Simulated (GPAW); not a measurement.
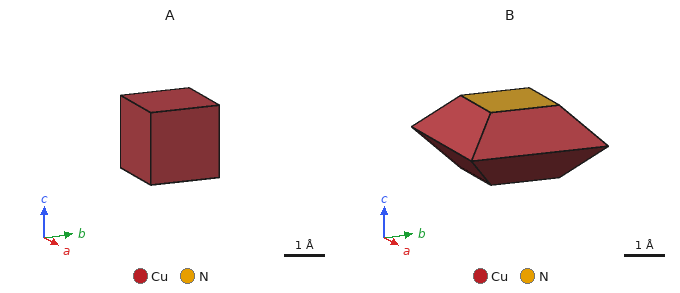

Computed Voronoi cells of the 2 sites of this structure, drawn to one scale and in one orientation; each face has the colour of the neighbour behind it.

Cu3N, space group Pm-3m (No. 221), a = 3.807 Å, b = 3.807 Å, c = 3.807 Å, α = 90.00°, β = 90.00°, γ = 90.00°

```
site  Wyckoff       x       y       z
  Cu       3d  0.0000  0.0000  0.5000
   N       1a  0.0000  0.0000  0.0000
```

Origin: an entry of the Crystallography Open Database, as set up for an electronic-structure calculation.

### Which cell belongs to which site?

A is N (6 faces above 1 % of the solid angle, 6.9 Å³, facing only Cu); B is Cu (10 faces above 1 % of the solid angle, 16.1 Å³, mostly facing Cu).

The PBE single point behind this (4 atoms in its input) took 38 s of wall time on one thread of Arm Neoverse V1. The host was shared with other jobs, which can slow a run.
